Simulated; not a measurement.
Structure data:

```yaml
crystal:
  lattice:
    - [5.44000, 0.00000, 0.00000]
    - [0.00000, 5.44000, 0.00000]
    - [0.00000, 0.00000, 5.98400]
  atoms:
    - { symbol: Cs, position: [0.00000, 0.00000, 0.00000] }
    - { symbol: Hg, position: [0.50000, 0.50000, 0.50000] }
    - { symbol: Cl, position: [0.00000, 0.50000, 0.50000] }
    - { symbol: Cl, position: [0.50000, 0.50000, 0.00000] }
    - { symbol: Cl, position: [0.50000, 0.00000, 0.50000] }
```

Summarise the structure in words.

It has the composition CsHgCl3. It is primitive tetragonal, space group P4/mmm (No. 123). With Z = 1, the cell contains 1 Cs, 1 Hg, 3 Cl. Numbers of contacts at bonding distance: Cs 12, Hg 6 and Cl 6.

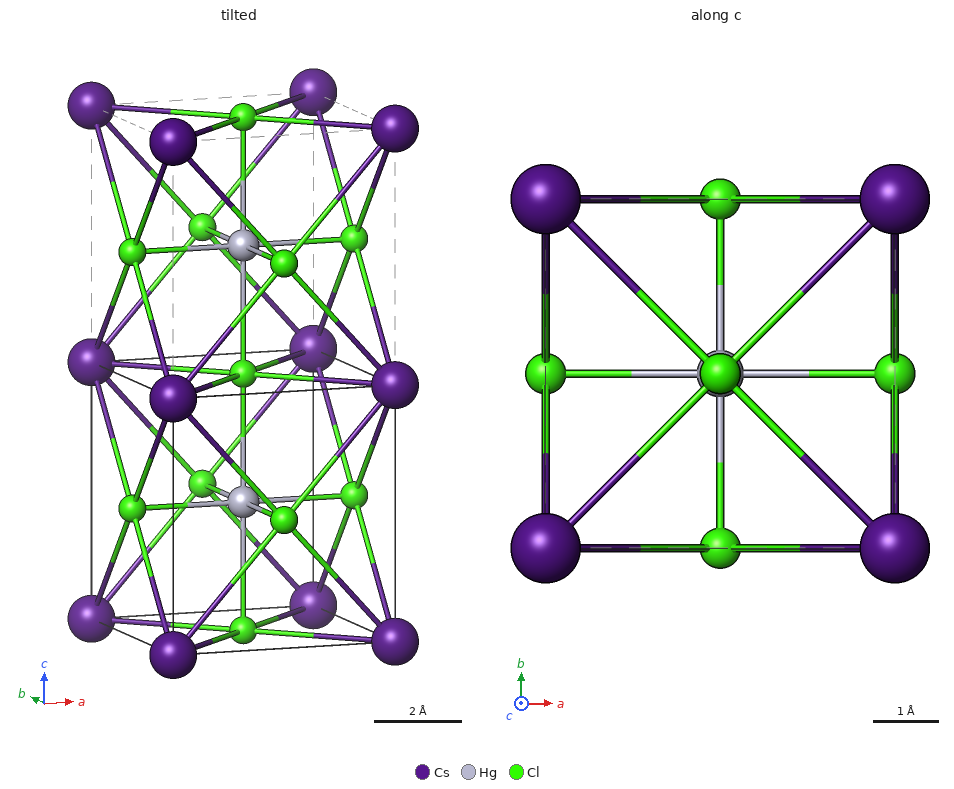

The figure gives a ball-and-stick picture of the atoms, viewed slightly off an axis and along the c axis. 1×1×2 cells are drawn; the solid outline is the conventional unit cell.

Origin of the cell: a structure as deposited in the Crystallography Open Database. The cell was then strained or its atoms displaced on purpose. It went into a calculation with the program.

Run time: the r2SCAN single point behind this (5 atoms in its input) took 86 s of wall time on one thread of virtual AMD Turin (Zen 5), with a peak memory of 1.1 GiB. The host was shared, so the time is rough. The program was a development build.
